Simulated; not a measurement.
Sn₁₆NO₁₅ (cell with a defect)

Input

```
crystal:
  lattice:
    - [5.3809106789, 5.3809514925, 0.0]
    - [5.3809106789, -5.3809514925, 0.0]
    - [0.0, 0.0, -9.494819992]
  atoms:
    - { symbol: Sn, position: [0.0004066127, 0.4995933873, 0.0001357424] }
    - { symbol: Sn, position: [0.5004066127, 0.4995933873, 0.0001357424] }
    - { symbol: Sn, position: [0.0004066127, 0.9995933873, 0.0001357424] }
    - { symbol: Sn, position: [0.5004066127, 0.9995933873, 0.0001357424] }
    - { symbol: Sn, position: [0.4995933873, 0.0004066127, 0.5001357424] }
    - { symbol: Sn, position: [0.9995933873, 0.0004066127, 0.5001357424] }
    - { symbol: Sn, position: [0.4995933873, 0.5004066127, 0.5001357424] }
    - { symbol: Sn, position: [0.9995933873, 0.5004066127, 0.5001357424] }
    - { symbol: Sn, position: [0.2495963991, 0.2504036009, 0.7428601638] }
    - { symbol: Sn, position: [0.7495963991, 0.2504036009, 0.7428601638] }
    - { symbol: Sn, position: [0.2495963991, 0.7504036009, 0.7428601638] }
    - { symbol: Sn, position: [0.7495963991, 0.7504036009, 0.7428601638] }
    - { symbol: Sn, position: [0.2504036009, 0.2495963991, 0.2428601638] }
    - { symbol: Sn, position: [0.7504036009, 0.2495963991, 0.2428601638] }
    - { symbol: Sn, position: [0.2504036009, 0.7495963991, 0.2428601638] }
    - { symbol: Sn, position: [0.7504036009, 0.7495963991, 0.2428601638] }
    - { symbol: "N", position: [0.2496108801, 0.0003905015, 0.6215020469] }
    - { symbol: O, position: [0.7496108801, 0.0003905015, 0.6215020469] }
    - { symbol: O, position: [0.2496108801, 0.5003905015, 0.6215020469] }
    - { symbol: O, position: [0.7496108801, 0.5003905015, 0.6215020469] }
    - { symbol: O, position: [0.2503891199, 0.4996094985, 0.1215020469] }
    - { symbol: O, position: [0.7503891199, 0.4996094985, 0.1215020469] }
    - { symbol: O, position: [0.2503891199, 0.9996094985, 0.1215020469] }
    - { symbol: O, position: [0.7503891199, 0.9996094985, 0.1215020469] }
    - { symbol: O, position: [0.4996094985, 0.2503891199, 0.6215020469] }
    - { symbol: O, position: [0.9996094985, 0.2503891199, 0.6215020469] }
    - { symbol: O, position: [0.4996094985, 0.7503891199, 0.6215020469] }
    - { symbol: O, position: [0.9996094985, 0.7503891199, 0.6215020469] }
    - { symbol: O, position: [0.0003905015, 0.2496108801, 0.1215020469] }
    - { symbol: O, position: [0.5003905015, 0.2496108801, 0.1215020469] }
    - { symbol: O, position: [0.0003905015, 0.7496108801, 0.1215020469] }
    - { symbol: O, position: [0.5003905015, 0.7496108801, 0.1215020469] }
basis:
  ecutwfc: 420
  xc_grid: 2
kpoints:
  mp_grid: { grid: [4, 4, 3], shift: [0.5, 0.5, 0.0] }
hamiltonian:
  xc: pbesol
scf:
  occupations: { method: gaussian, width: 0.1 }
output:
  forces: true
  stress: false
  eigenvalues: true
  write_density: true
  write_potential: true
  elf: true
  volumetric_format: npy
relax:
  adjacent_minimum: "off"
  f_tol: 0.025
  max_steps: 45
```

Command:

```sh
dft run input.yaml --threads 4 --pin off --max-ram 10240MiB --backend cpu --events-out ev --progress --plain --runs-dir out
```

The fields are those of the run's last geometry, not of the input's.

Computed without spin polarisation.

All numbers below come from an electronic-structure code, DFT PBEsol, scalar-relativistic, plane waves, PAW.

The density is the valence pseudo-density of a PAW calculation; it isn't the true density close to the nuclei.

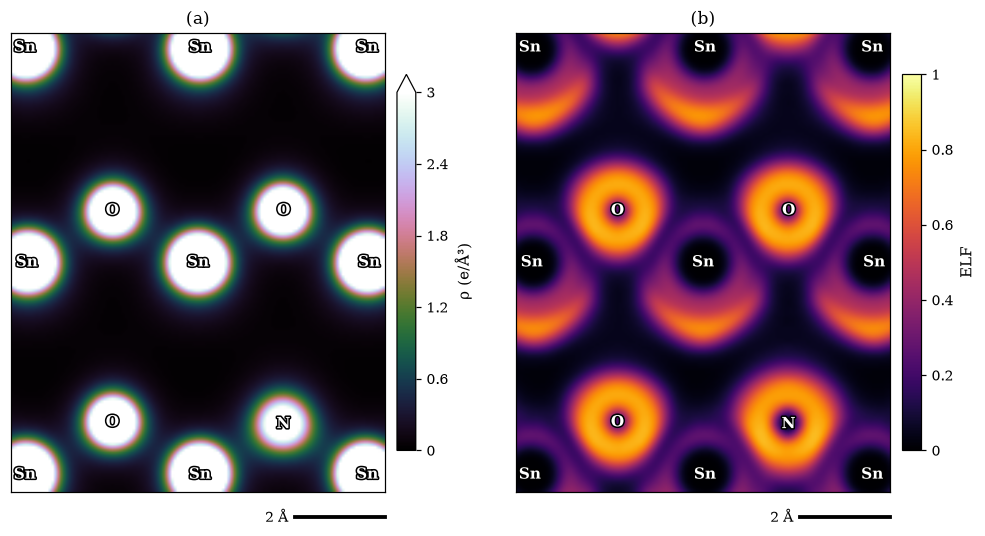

Figure 1. (a) valence charge density (pseudo); (b) ELF on the (010) plane of the calculation cell.

Describe what can be read from this map.

The section cuts through Sn, N and O sites.
Sn–N (2.17 Å): the density is about 0.6 e/Å³ at the midpoint; the ELF peaks at about 0.85 in the valence shell of N, 0.7 Å from its nucleus, and is about 0.35 at the midpoint.
Sn–O (2.22 Å): the density is about 0.48 e/Å³ at the midpoint; the ELF peaks at about 0.85 in the valence shell of O, 0.6 Å from its nucleus, and is about 0.20 at the midpoint; no shared electron pair shows on this line.
Between the atoms the lowest density in this plane is 0.02 e/Å³.

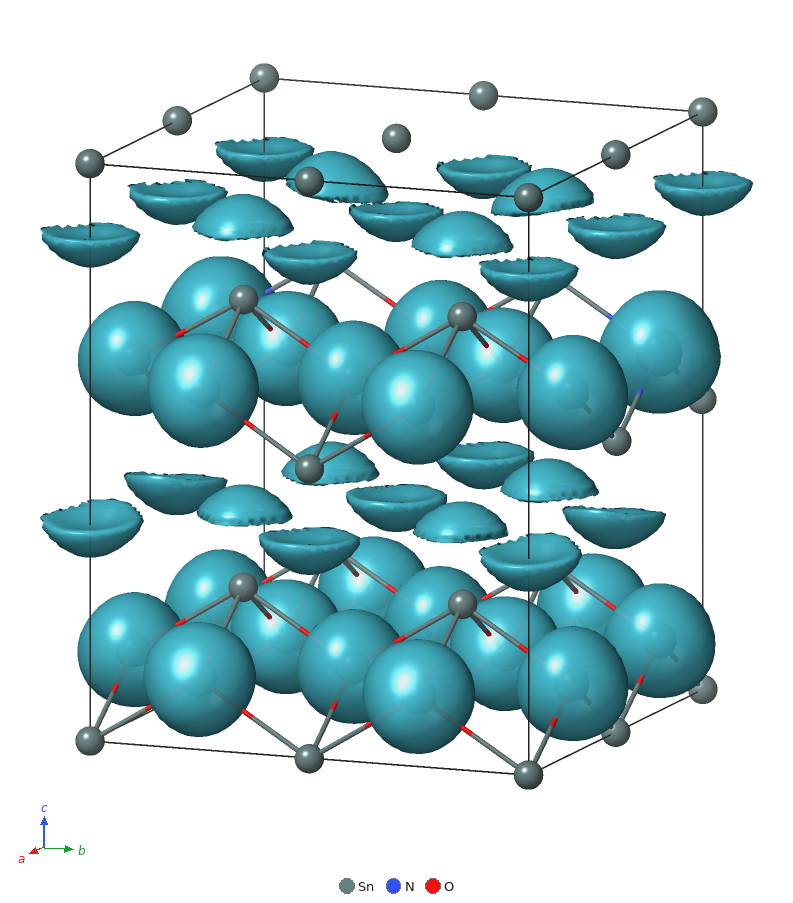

Figure 2. Isosurface of the electron localisation function at 0.6 (cyan), seen slightly off an axis. Only the valence region is drawn (cores and ρ < 0.01 e/Å³ removed). Sticks mark near contacts.

Identify the bonds, lone pairs and shells in this picture.

At this value the surface marks out 16 lobes on Sn, pointing away from the bonds (lone pairs), one region wrapped around N (its valence shell) and 15 regions wrapped around O (the valence shell of each), counted in one cell of 32 atoms. Regions shared between cells count once. Along the contacts the grid gives the following. Sn–O (2.19 Å): the ELF peaks at about 0.85 in the valence shell of O, 0.6 Å from its nucleus, and is about 0.20 at the midpoint: no localised pair shows between them.

Does the calculation give a band gap?

It has no gap at the Fermi level in this calculation.

Timing: the PBEsol relaxation behind this (32 atoms in its input) took 6.7 min of wall time on 4 threads of Intel Xeon Platinum 8488C (Sapphire Rapids), with a peak memory of 2.8 GiB. The host was shared, and the program was a development build.
